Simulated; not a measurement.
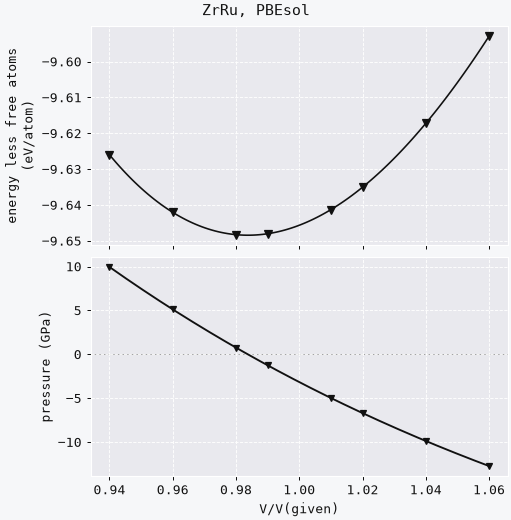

Plotted: energy less free atoms and pressure against V/V(given) for ZrRu, space group Pm-3m (No. 221).

Cell as given: a = 3.250 Å, b = 3.250 Å, c = 3.250 Å, α = 90.00°, β = 90.00°, γ = 90.00°; 2 atoms.

Computed with an electronic-structure code: periodic Kohn-Sham DFT of a crystal at fixed atoms, scaled to the stated factor times the given cell; pressure positive in compression, energy less spherical unpolarised free atoms. Level: PBEsol.

```csv
setting,value
method,all-electron LAPW
relativity,scalar
k mesh,13×13×13
occupations,Fermi–Dirac
smearing width,0.08 eV
basis error target,0.25 (meV/atom)
nucleus,Gaussian
```

V(given) is 17.16 Å³/atom.

Give the fitted equation-of-state parameters.

A third-order Birch–Murnaghan fit gives V0 = 16.89 Å³/atom, B0 = 199 GPa and B′ = 4.1.

Read off the course of the pressure.

It falls from 9.9 GPa at V/V(given) 0.94 to −12.7 GPa at 1.06, and changes sign near 0.98.

The computed values:

```tsv
V/V(given)	energy less free atoms (eV/atom)	pressure (GPa)
0.94	-9.6260	9.9
0.96	-9.6420	5.1
0.98	-9.6483	0.8
0.99	-9.6480	-1.3
1.01	-9.6413	-5.0
1.02	-9.6350	-6.7
1.04	-9.6172	-9.9
1.06	-9.5929	-12.7
```

Time and hardware: 8 timed runs behind this (inputs of 2 atoms) took 39 to 66 s of wall time each (median 48 s), on one thread of Intel Xeon Platinum 8488C (Sapphire Rapids). Launch command: `dft run input.yaml --threads 1 --pin off --max-ram 3072MiB --backend cpu --events-out ev --progress --plain --runs-dir out`. The hosts were shared, and the program was a development build.
